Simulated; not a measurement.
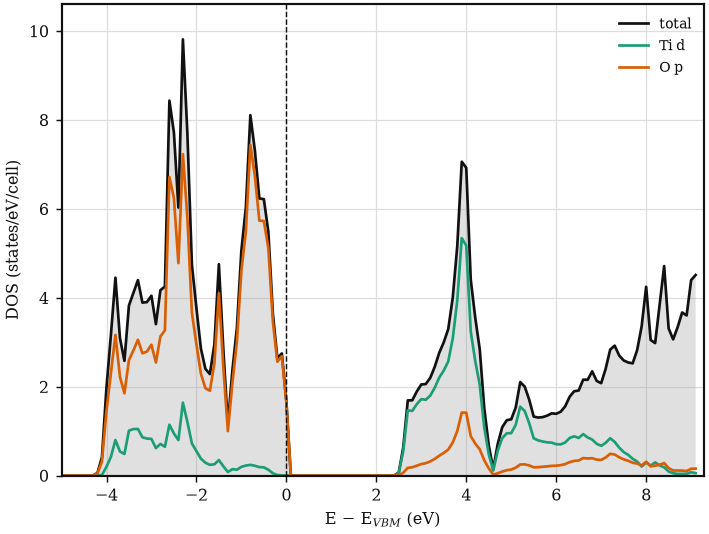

What does this figure show?

Density of states of BaTiO3, space group R3m, 5 atoms in the primitive cell (a = 5.655 Å, c = 6.955 Å (hexagonal axes)). Method: PBE, built-in PAW, no spin polarisation, no spin-orbit coupling, 7×7×7 k mesh in the self-consistent step, 420 eV cutoff, Fermi-Dirac smearing of 0.05 eV. Energies are counted from the top of the valence band. The partial curves are projected on Löwdin-orthogonalised atomic shells; they sum to less than the total at higher energies, where shells that weren't projected contribute.

There is a gap; over the k points computed it is 2.50 eV. By projected weight, the top eV of the valence band is O p almost alone; the bottom eV of the conduction band is Ti d (86 %) and O p (14 %). The gap is of charge-transfer type, from anion p to metal d states. Over the range shown, the centre of the Ti d weight lies 3.0 eV above the valence-band top, and about 21 % of the shell is filled.

The density of states comes from the program's own step for it, whose mesh and broadening can differ from those of the self-consistent step. Odd divisions of the mesh miss points on the zone boundary, where band edges often lie, so the gap on the mesh can be too wide. LDA, GGA and most meta-GGA functionals understate gaps. The cell is at 5 GPa in this functional.

Cost: the run behind this (5 atoms in its input) took 16 s of wall time on 2 threads of Arm Neoverse V2, with a peak memory of 0.45 GiB. Launch command: `dft run input.yaml --threads 2 --pin off --max-ram 5632MiB --backend cpu --events-out ev --progress --plain --runs-dir out`. The host was shared, and the program was a development build.
